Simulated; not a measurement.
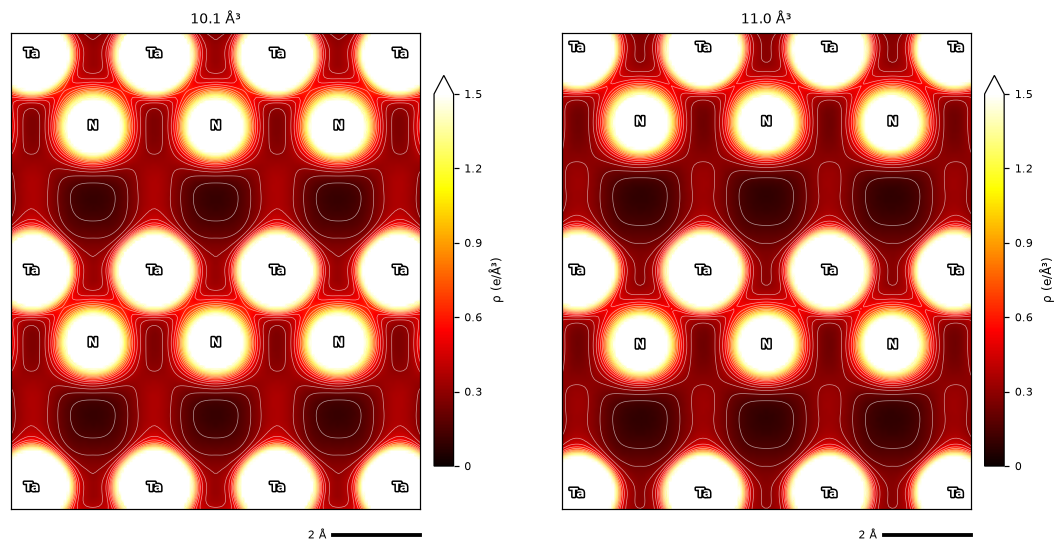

TaN. The valence charge density (pseudo) of cells scaled evenly to different volumes (given per atom above each panel), on the (110) plane of each (indices in the axes of the cell below), at one length scale and on one colour scale.

Computed with an electronic-structure code, Kohn-Sham DFT of a periodic cell, PBE0, built-in PAW.

The largest cell:

```
Ta N
1.0
     2.95746    0.00000    0.00000
    -1.47873    2.56123    0.00000
     0.00000    0.00000    2.90209
Ta N
1 1
Direct
  0.00000 0.00000 0.50000
  0.66667 0.33333 0.00000
```

| volume (Å³/atom) | Ta–N contact in the plane (Å) | ρ at its midpoint (e/Å³) | pressure (GPa) | 
| --- | --- | --- | --- |
| 10.13 | 2.181 | 0.598 | 22.5 | 
| 10.78 | 2.226 | ? | ? | 
| 10.99 | 2.241 | 0.526 | −9.9 | 

### What values belong in the row with question marks?

Over the known rows ln ρ falls by 2.14 per Å of Ta–N distance (the line through the two), which gives 0.543 e/Å³ at 2.226 Å; the calculation gives 0.543 e/Å³. For the pressure, a straight line in volume between the neighbouring rows gives −2.0 GPa; the calculation gives −3.0, lower because pressure rises ever faster on compression.

Cost: 3 timed runs behind this (PBE0 single point; inputs of 2 atoms) needed 9 to 9.7 s of wall time each, on 2 threads of Intel Xeon Platinum 8488C (Sapphire Rapids). Launch command: `dft run input.yaml --threads 2 --pin off --max-ram 5632MiB --backend cpu --events-out ev --progress --plain --runs-dir out`. The hosts were shared, and the program was a development build.
